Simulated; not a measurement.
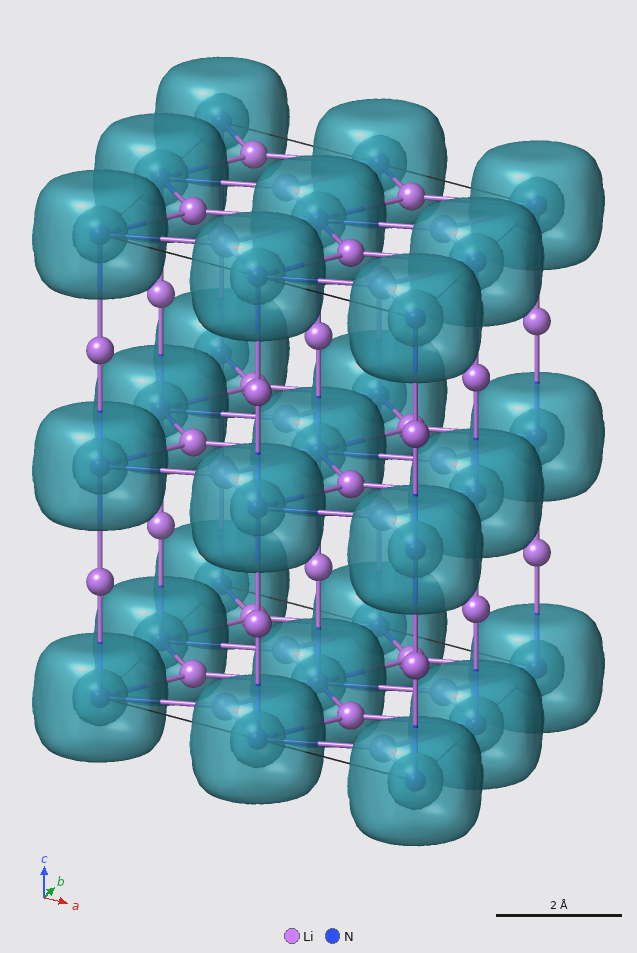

Li₃N. Isosurface of the electron localisation function at 0.7 (cyan), seen slightly off an axis. Core shells and regions of very low density are left out. Sticks mark near contacts.

Space group P6/mmm.

The calculation used an electronic-structure code, DFT PBE, scalar-relativistic, plane waves, PAW.

### What do the ELF domains correspond to?

The surface consists of eight regions wrapped around N (the valence shell of each), counted in one cell of 32 atoms. Any copies at cell faces, edges or corners count once. Along the contacts the grid gives the following. Li–N (1.93 Å): the ELF peaks at about 0.80 in the valence shell of N, 0.7 Å from its nucleus, and falls to about 0 next to Li (a closed-shell, largely ionic contact). Li–N (2.10 Å): the ELF peaks at about 0.85 in the valence shell of N, 0.7 Å from its nucleus, and falls to about 0.05 next to Li; a largely ionic contact.

### Does the calculation make it a metal, or give it a gap?

It is gapped, with a Kohn–Sham gap of 1.1 eV on the k-point mesh (the band edges may lie off the mesh, which would make the gap smaller).

A run of the PBE single point behind this (32 atoms in its input) took 3 s (wall time) on 4 threads of Arm Neoverse V1, with a peak memory of 0.9 GiB. The command was `dft run input.yaml --threads 4 --pin off --max-ram 10240MiB --backend cpu --events-out ev --progress --plain --runs-dir out`. The host was shared, so the time is rough. The program was a development build.
